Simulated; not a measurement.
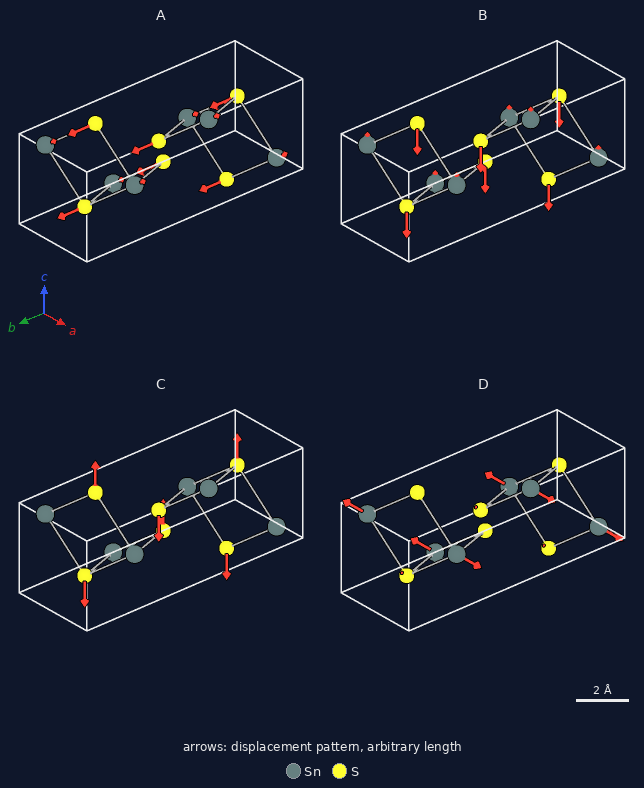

Four optical modes of solid SnS at 0.98 times its rest volume at the zone centre, in no order. Displacements are drawn as red arrows; their common scale and sign are arbitrary. The picture is a ball-and-stick view of the conventional cell (2 times the calculation's cell), seen from a free direction. Lengths and directions refer to the drawn axes.

Level of theory: DFT PBE+D3(BJ), scalar-relativistic, plane waves, PAW. Settings: plane-wave cutoff 420 eV; k-point mesh 10 × 10 × 10; occupations gaussian; smearing width 0.02 eV; no spin polarisation.

Frequencies are those without the non-analytic (LO–TO) term.

### Order them from the lowest to the highest frequency (imaginary ones first).

B (57i cm⁻¹), D (19 cm⁻¹), C (178 cm⁻¹), A (206 cm⁻¹). B, B₁u: The S sublattice moves against the Sn sublattice, along c; the kinetic energy is shared as S 79 %, Sn 21 %. D, B₁g: All motion is along a; atoms of one kind move against one another, with no net shift of any sublattice. C, B₃g: The Sn atoms hardly move; all motion is along c; atoms of one kind move against one another, with no net shift of their sublattice; the kinetic energy is shared as S 99 %, Sn 1 %. A, B₂u: The S sublattice moves against the Sn sublattice, along b; it stretches the shortest S–Sn bonds (2.60 Å); the kinetic energy is shared as S 79 %, Sn 21 %.

Run time: the PBE+D3(BJ) phonon run behind this needed 52 s of wall time on 2 threads of AMD EPYC 9R45 (Zen 5), with a peak memory of 1.7 GiB. Command: `dft run input.yaml --threads 2 --pin off --max-ram 7168MiB --backend cpu --events-out ev --progress --plain --runs-dir out`. The host was shared, so the time is rough. The program was a development build.
